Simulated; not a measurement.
**Geometry relaxation, with input and output: Al$_{12}$H (part 1 of 2)**

System: Al$_{12}$H (slab, 13 atoms in the cell).
Method: DFT LDA, scalar-relativistic, plane waves, PAW, no spin polarisation.

The structure derives from an entry of the Crystallography Open Database. The input holds or restrains some coordinates. Figures and captions count atoms from 1; the log counts them from 0 in places.

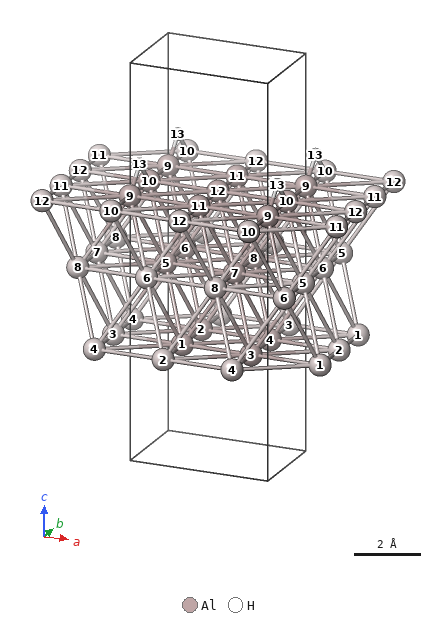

Figure 1. The starting structure (ball-and-stick view of the cell of the calculation, with the vacuum cut short, seen slightly off an axis; neighbours outside the cell are drawn fainter; atoms are numbered from 1 in the order of the input). An atom can appear more than once, as a periodic image.

Input:
```yaml
crystal:
  lattice:
    - [5.6336864728, 0.0, 0.0]
    - [-2.8168432364, 4.8789156024, 0.0]
    - [0.0, 0.0, 20.0321727773]
  atoms:
    - { symbol: Al, position: [0.3333333333, 0.1666666667, 0.1996787889] }
    - { symbol: Al, position: [0.3333333333, 0.6666666667, 0.1996787889] }
    - { symbol: Al, position: [0.8333333333, 0.1666666667, 0.1996787889] }
    - { symbol: Al, position: [0.8333333333, 0.6666666667, 0.1996787889] }
    - { symbol: Al, position: [0.1666666667, 0.3333333333, 0.312809709] }
    - { symbol: Al, position: [0.1666666667, 0.8333333333, 0.312809709] }
    - { symbol: Al, position: [0.6666666667, 0.3333333333, 0.312809709] }
    - { symbol: Al, position: [0.6666666667, 0.8333333333, 0.312809709] }
    - { symbol: Al, position: [0.0, 0.0, 0.4259234818] }
    - { symbol: Al, position: [0.0, 0.5, 0.4259234818] }
    - { symbol: Al, position: [0.5, 0.0, 0.4259234818] }
    - { symbol: Al, position: [0.5, 0.5, 0.4259234818] }
    - { symbol: H, position: [0.0, 0.25, 0.4631565656] }
basis:
  ecutwfc: 420
kpoints:
  mp_grid: { grid: [6, 6, 1] }
hamiltonian:
  xc: lda
scf:
  occupations: { method: gaussian, width: 0.1 }
output:
  forces: true
  eigenvalues: true
relax:
  adjacent_minimum: "off"
  f_tol: 0.025
  max_steps: 16
  constraints:
    - { sites: [0, 1, 2, 3, 4, 5, 6, 7, 8, 9, 10, 11] }
    - { sites: [12], fix: xy }
efield:
  axis: 3
  dipole_correction: true
  ramp_width: 0.04
```

Launch command:
```bash
dft run input.yaml --threads 1 --pin off --max-ram 3072MiB --backend cpu --events-out ev --progress --plain --runs-dir out
```

Output:
```
Engine: dft, x86_64-unknown-linux-gnu
Pseudopotentials: kind: paw
Pseudopotential: Al, paw, valence charge 3, recommended cutoff 420 eV (normal), Al.paw
Pseudopotential: H, paw, valence charge 1, recommended cutoff 420 eV (normal), H.paw
Functional definition: SPW92
  exchange = slater_x
  correlation = pw_c
Crystal: 13 atoms, lattice volume = 550.610 Å³
Basis set: ecut = 420 eV, 10795 PW (Γ)
Bands: 32, of which v1, the nominal top of the filled ones, is band 19 counted from 1 (18 counted from 0)
Symmetry: 2 space group operations
Space group: Cm (ITA 8), of the structure as read, at distance tolerance 8.2e-5 Å
k-points: 13 of 36 (time reversal used)
Non-local potential: Al, projectors of the file, l = 0: 2, l = 1: 2, l = 2: 1
Non-local potential: H, projectors of the file, l = 0: 2, l = 1: 1
PAW form: soft (Blöchl's): semilocal exchange-correlation on the pseudo side does not see the compensation charge
PAW frozen core: Al, regenerated for the run's functional, and the local potential with it (the file was generated under x = pbe(κ = 0.804, μ = 0.2195149727645171), c = pbe(β = 0.06672455060314922))
PAW one-centre angular grid: Al, 110 points (default); XC on 64 Gauss nodes
PAW one-centre angular grid: H, 110 points (default); XC on 64 Gauss nodes
Initial density: superposition of atomic densities (neutral atoms: chi_scale 0, normalization atom), corrected by the library's trained network
Initial wavefunctions: pseudopotential atomic-orbital guess
Functional: x = slater, c = lda
SCF iter   1: F=—  HF=-6166.302932 eV  |F-HF|=—  |Δ(HF+E_count)|=         —  Δρ=3.37e-3  dr2=4.82e-1  ethr=1.77e-3  p=0.010 e·Å  D=3.35e-3 V/Å  ΔV_dip=-0.07 eV  dr2_dipole=5.89e-2  V_vac-E_F(+/−)=4.18/4.25 eV  ⟨swp⟩=14.6  Hψ=3028  notcnv=0
efield: sawtooth ramp at fractional position 0.8114 (placed from the atoms, in the widest stretch of the axis that holds none; the zero of the levels goes with the place), width 0.0400; the density the first Hamiltonian is built on has a dipole p = 0.010 e·Å; the dipole correction subtracts the counter field D = 3.35e-3 V/Å, which shifts the + side's vacuum level by -0.07 eV against the − side's; the planar-averaged density in the ramp window peaks in size at 2.2e-5 e/Å³
preconditioner: auto → LDOS  [metal: Δε(μ)=0.100 eV  Ē_g=6.631 eV  σ=0.100 eV  W_gap=0.47  n_scr=52 (ndim 8)  ℏωp=9.6 eV  f_vac=0.519  D(μ)=5.21/eV (n_scr^D=14)  β→1.0]
SCF iter   2: F=—  HF=-6166.242056 eV  |F-HF|=—  |Δ(HF+E_count)|=   6.09e-2  Δρ=1.13e-3  dr2=1.18e-2  ethr=1.30e-3  p=0.017 e·Å  D=5.73e-3 V/Å  ΔV_dip=-0.11 eV  dr2_dipole=1.07e-5  V_vac-E_F(+/−)=3.91/4.03 eV  ⟨swp⟩=2.1  Hψ=604  notcnv=0  defer=63
SCF iter   3: F=—  HF=-6166.243267 eV  |F-HF|=—  |Δ(HF+E_count)|=   1.21e-3  Δρ=4.89e-4  dr2=8.23e-3  ethr=3.19e-5  p=0.012 e·Å  D=4.02e-3 V/Å  ΔV_dip=-0.08 eV  dr2_dipole=7.13e-4  V_vac-E_F(+/−)=3.93/4.01 eV  ⟨swp⟩=2.3  Hψ=675  notcnv=0  defer=66
SCF iter   4: F=—  HF=-6166.242198 eV  |F-HF|=—  |Δ(HF+E_count)|=   1.07e-3  Δρ=1.31e-4  dr2=4.00e-4  ethr=2.22e-5  p=0.013 e·Å  D=4.42e-3 V/Å  ΔV_dip=-0.09 eV  dr2_dipole=1.39e-5  V_vac-E_F(+/−)=3.91/4.00 eV  ⟨swp⟩=2.5  Hψ=602  notcnv=0  defer=65
SCF iter   5: F=—  HF=-6166.242174 eV  |F-HF|=—  |Δ(HF+E_count)|=   2.37e-5  Δρ=4.00e-5  dr2=1.99e-5  ethr=1.08e-6  p=0.013 e·Å  D=4.14e-3 V/Å  ΔV_dip=-0.08 eV  dr2_dipole=3.37e-6  V_vac-E_F(+/−)=3.91/3.99 eV  ⟨swp⟩=2.8  Hψ=690  notcnv=0  defer=65
SCF iter   6: F=-6166.242178 eV  HF=-6166.242179 eV  |F-HF|=2.63e-7  |Δ(HF+E_count)|=   4.30e-6  Δρ=1.09e-5  dr2=1.49e-6  ethr=4.22e-8  p=0.012 e·Å  D=4.03e-3 V/Å  ΔV_dip=-0.08 eV  dr2_dipole=2.02e-9  V_vac-E_F(+/−)=3.91/3.99 eV  ⟨swp⟩=19.2  Hψ=2672  notcnv=0
SCF 1 converged in 6 iterations: F = -6166.242178 eV  dr2 = 1.49e-6
  greatest PAW one-centre occupation: 0.482 electrons in one spin orbital (limit 2), on the Al atom at site 10 (counted from 0), in its partial waves of l = 0
relax step   1: F+E_penalty+E_count = -6166.24217834 eV  Δ(F+E_penalty+E_count) = +0.000e0 eV  max|allowed force component| = 1.586e0 eV/Å  Δτ_max = 0.0000 Å  (6 SCF iters, dr2 threshold 1.56e-5 eV, accepted)
Initial density: handed on by an earlier stage of this run
Initial wavefunctions: those handed on with the density
iter 1 solved again at ethr=1.61e-4 eV; its pass at ethr=3.10e-3 eV (dr2=5.95e-2 eV) is discarded
SCF iter   1: F=—  HF=-6166.477583 eV  |F-HF|=—  |Δ(HF+E_count)|=         —  Δρ=3.65e-3  dr2=5.71e-2  ethr=1.61e-4  p=0.012 e·Å  D=4.03e-3 V/Å  ΔV_dip=-0.08 eV  dr2_dipole=2.94e-5  V_vac-E_F(+/−)=3.94/4.02 eV  ⟨swp⟩=1.5  Hψ=1496  notcnv=0  defer=68
efield: sawtooth ramp at fractional position 0.8114 (handed on by an earlier solve), width 0.0400; the density the first Hamiltonian is built on has a dipole p = 0.012 e·Å; the dipole correction subtracts the counter field D = 4.03e-3 V/Å, which shifts the + side's vacuum level by -0.08 eV against the − side's; the planar-averaged density in the ramp window peaks in size at 2.8e-7 e/Å³
preconditioner: auto → LDOS  [metal: Δε(μ)=0.068 eV  Ē_g=6.552 eV  σ=0.100 eV  W_gap=0.37  n_scr=52 (ndim 8)  ℏωp=9.6 eV  f_vac=0.522  D(μ)=4.74/eV (n_scr^D=6)  β→1.0]
SCF iter   2: F=—  HF=-6166.462613 eV  |F-HF|=—  |Δ(HF+E_count)|=   1.50e-2  Δρ=8.20e-4  dr2=8.40e-3  ethr=1.54e-4  p=0.008 e·Å  D=2.79e-3 V/Å  ΔV_dip=-0.06 eV  dr2_dipole=3.32e-4  V_vac-E_F(+/−)=4.00/4.05 eV  ⟨swp⟩=2.0  Hψ=593  notcnv=0  defer=68
SCF iter   3: F=—  HF=-6166.460974 eV  |F-HF|=—  |Δ(HF+E_count)|=   1.64e-3  Δρ=2.83e-4  dr2=1.56e-3  ethr=2.27e-5  p=0.010 e·Å  D=3.41e-3 V/Å  ΔV_dip=-0.07 eV  dr2_dipole=4.08e-4  V_vac-E_F(+/−)=3.98/4.05 eV  ⟨swp⟩=2.0  Hψ=590  notcnv=0  defer=68
SCF iter   4: F=—  HF=-6166.460772 eV  |F-HF|=—  |Δ(HF+E_count)|=   2.02e-4  Δρ=1.09e-4  dr2=1.69e-4  ethr=4.22e-6  p=0.009 e·Å  D=2.83e-3 V/Å  ΔV_dip=-0.06 eV  dr2_dipole=3.76e-6  V_vac-E_F(+/−)=3.99/4.05 eV  ⟨swp⟩=2.2  Hψ=625  notcnv=0  defer=68
SCF iter   5: F=-6166.460727 eV  HF=-6166.460742 eV  |F-HF|=1.55e-5  |Δ(HF+E_count)|=   3.03e-5  Δρ=4.27e-5  dr2=2.43e-5  ethr=2.70e-7  p=0.008 e·Å  D=2.72e-3 V/Å  ΔV_dip=-0.05 eV  dr2_dipole=1.25e-6  V_vac-E_F(+/−)=4.00/4.05 eV  ⟨swp⟩=15.9  Hψ=2964  notcnv=0
SCF 2 converged in 5 iterations: F = -6166.460727 eV  dr2 = 2.43e-5
relax step   2: F+E_penalty+E_count = -6166.46072663 eV  Δ(F+E_penalty+E_count) = -2.185e-1 eV  max|allowed force component| = 8.707e-1 eV/Å  Δτ_max = 0.1766 Å  (5 SCF iters, dr2 threshold 1.00e-4 eV, accepted)
SCF iter   1: F=—  HF=-6166.565866 eV  |F-HF|=—  |Δ(HF+E_count)|=         —  Δρ=3.42e-3  dr2=5.74e-2  ethr=1.88e-3  p=0.008 e·Å  D=2.72e-3 V/Å  ΔV_dip=-0.05 eV  dr2_dipole=5.14e-7  V_vac-E_F(+/−)=4.01/4.06 eV  ⟨swp⟩=2.4  Hψ=977  notcnv=0  defer=68
efield: sawtooth ramp at fractional position 0.8114 (handed on by an earlier solve), width 0.0400; the density the first Hamiltonian is built on has a dipole p = 0.008 e·Å; the dipole correction subtracts the counter field D = 2.72e-3 V/Å, which shifts the + side's vacuum level by -0.05 eV against the − side's; the planar-averaged density in the ramp window peaks in size at 3.6e-7 e/Å³
preconditioner: auto → LDOS  [metal: Δε(μ)=0.071 eV  Ē_g=6.526 eV  σ=0.100 eV  W_gap=0.36  n_scr=52 (ndim 8)  ℏωp=9.6 eV  f_vac=0.520  D(μ)=3.63/eV (n_scr^D=6)  β→1.0]
SCF iter   2: F=—  HF=-6166.551581 eV  |F-HF|=—  |Δ(HF+E_count)|=   1.43e-2  Δρ=7.97e-4  dr2=1.09e-2  ethr=1.55e-4  p=-0.006 e·Å  D=-2.11e-3 V/Å  ΔV_dip=0.04 eV  dr2_dipole=5.88e-4  V_vac-E_F(+/−)=4.14/4.10 eV  ⟨swp⟩=2.2  Hψ=779  notcnv=0  defer=69
SCF iter   3: F=—  HF=-6166.549708 eV  |F-HF|=—  |Δ(HF+E_count)|=   1.87e-3  Δρ=2.76e-4  dr2=1.65e-3  ethr=2.95e-5  p=-0.002 e·Å  D=-6.93e-4 V/Å  ΔV_dip=0.01 eV  dr2_dipole=2.20e-5  V_vac-E_F(+/−)=4.10/4.09 eV  ⟨swp⟩=2.0  Hψ=589  notcnv=0  defer=69
SCF iter   4: F=—  HF=-6166.549389 eV  |F-HF|=—  |Δ(HF+E_count)|=   3.18e-4  Δρ=6.41e-5  dr2=9.46e-5  ethr=4.46e-6  p=-0.003 e·Å  D=-1.09e-3 V/Å  ΔV_dip=0.02 eV  dr2_dipole=1.03e-5  V_vac-E_F(+/−)=4.11/4.09 eV  ⟨swp⟩=2.3  Hψ=613  notcnv=0  defer=69
SCF iter   5: F=-6166.549383 eV  HF=-6166.549388 eV  |F-HF|=5.16e-6  |Δ(HF+E_count)|=   1.46e-6  Δρ=2.30e-5  dr2=9.25e-6  ethr=1.28e-7  p=-0.003 e·Å  D=-1.03e-3 V/Å  ΔV_dip=0.02 eV  dr2_dipole=8.16e-7  V_vac-E_F(+/−)=4.11/4.09 eV  ⟨swp⟩=18.8  Hψ=2957  notcnv=0
SCF 3 converged in 5 iterations: F = -6166.549383 eV  dr2 = 9.25e-6
relax step   3: F+E_penalty+E_count = -6166.54938272 eV  Δ(F+E_penalty+E_count) = -8.866e-2 eV  max|allowed force component| = 4.555e-2 eV/Å  Δτ_max = 0.1950 Å  (5 SCF iters, dr2 threshold 4.74e-5 eV, accepted)
SCF iter   1: F=—  HF=-6166.549679 eV  |F-HF|=—  |Δ(HF+E_count)|=         —  Δρ=2.15e-4  dr2=2.35e-4  ethr=7.05e-6  p=-0.003 e·Å  D=-1.03e-3 V/Å  ΔV_dip=0.02 eV  dr2_dipole=2.43e-7  V_vac-E_F(+/−)=4.11/4.09 eV  ⟨swp⟩=2.0  Hψ=865  notcnv=0  defer=2
efield: sawtooth ramp at fractional position 0.8114 (handed on by an earlier solve), width 0.0400; the density the first Hamiltonian is built on has a dipole p = -0.003 e·Å; the dipole correction subtracts the counter field D = -1.03e-3 V/Å, which shifts the + side's vacuum level by +0.02 eV against the − side's; the planar-averaged density in the ramp window peaks in size at 6.2e-7 e/Å³
preconditioner: auto → LDOS  [metal: Δε(μ)=0.071 eV  Ē_g=6.529 eV  σ=0.100 eV  W_gap=0.36  n_scr=52 (ndim 8)  ℏωp=9.6 eV  f_vac=0.519  D(μ)=3.62/eV (n_scr^D=6)  β→1.0]
SCF iter   2: F=—  HF=-6166.549621 eV  |F-HF|=—  |Δ(HF+E_count)|=   5.83e-5  Δρ=4.74e-5  dr2=3.86e-5  ethr=6.35e-7  p=-0.004 e·Å  D=-1.47e-3 V/Å  ΔV_dip=0.03 eV  dr2_dipole=2.53e-6  V_vac-E_F(+/−)=4.12/4.09 eV  ⟨swp⟩=2.1  Hψ=755  notcnv=0  defer=2
SCF iter   3: F=—  HF=-6166.549639 eV  |F-HF|=—  |Δ(HF+E_count)|=   1.80e-5  Δρ=1.98e-5  dr2=1.54e-5  ethr=1.04e-7  p=-0.004 e·Å  D=-1.34e-3 V/Å  ΔV_dip=0.03 eV  dr2_dipole=1.33e-6  V_vac-E_F(+/−)=4.12/4.09 eV  ⟨swp⟩=2.0  Hψ=580  notcnv=0  defer=2
SCF iter   4: F=—  HF=-6166.549637 eV  |F-HF|=—  |Δ(HF+E_count)|=   1.64e-6  Δρ=5.61e-6  dr2=2.81e-7  ethr=4.15e-8  p=-0.004 e·Å  D=-1.36e-3 V/Å  ΔV_dip=0.03 eV  dr2_dipole=2.02e-9  V_vac-E_F(+/−)=4.12/4.09 eV  ⟨swp⟩=2.5  Hψ=574  notcnv=0  defer=2
SCF iter   5: F=-6166.549637 eV  HF=-6166.549637 eV  |F-HF|=1.32e-8  |Δ(HF+E_count)|=   1.93e-8  Δρ=1.63e-6  dr2=3.62e-8  ethr=2.70e-10  p=-0.004 e·Å  D=-1.36e-3 V/Å  ΔV_dip=0.03 eV  dr2_dipole=1.96e-9  V_vac-E_F(+/−)=4.12/4.09 eV  ⟨swp⟩=12.8  Hψ=2301  notcnv=0
SCF 4 converged in 5 iterations: F = -6166.549637 eV  dr2 = 3.62e-8
relax step   4: F+E_penalty+E_count = -6166.54963698 eV  Δ(F+E_penalty+E_count) = -2.543e-4 eV  max|allowed force component| = 7.630e-3 eV/Å  Δτ_max = 0.0131 Å  (5 SCF iters, accepted)
```

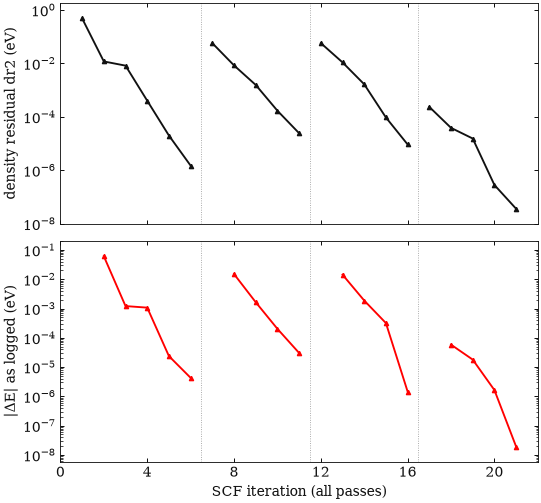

Figure 2. Convergence of the self-consistent field: density residual dr2 and size of the energy change against the SCF iteration. The dotted lines part the SCF passes of the relaxation: geometry steps, rejected trials and re-solves on a re-selected basis. The passes take 6, 5, 5 and 5 iterations.

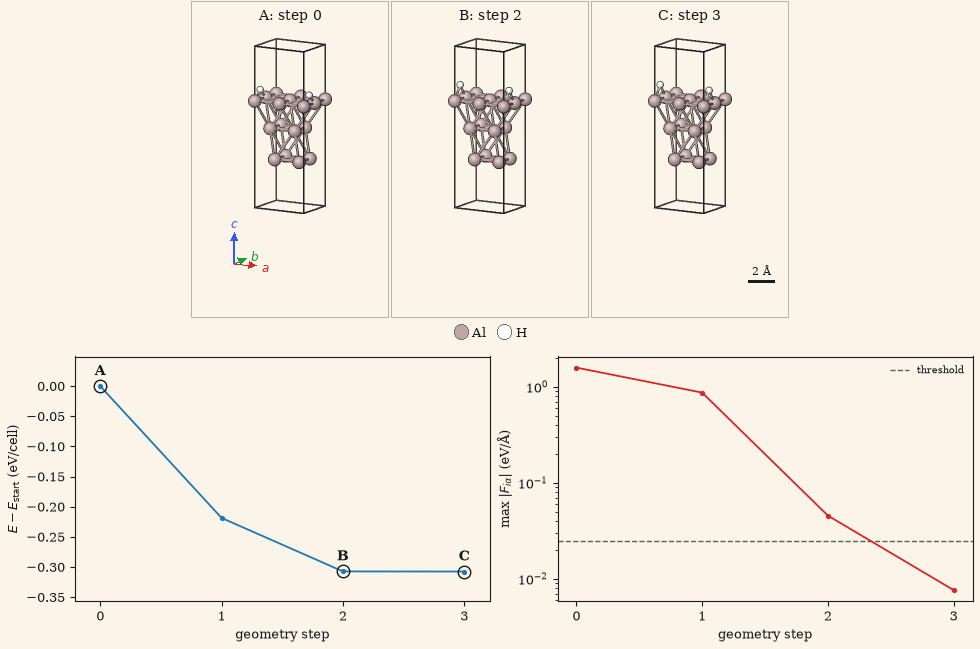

Figure 3. Frames of the restrained relaxation (ball-and-stick view of the cell of the calculation, with the vacuum cut short, seen slightly off an axis) above the curves, on which the letters mark them (the first geometry is step 0 here and step 1 in the log).

Cost: the LDA relaxation behind this (13 atoms in its input) took 35 s on one thread of Intel Xeon 6975P-C (Granite Rapids), with a peak memory of 0.63 GiB. The host was shared, and the program was a development build.
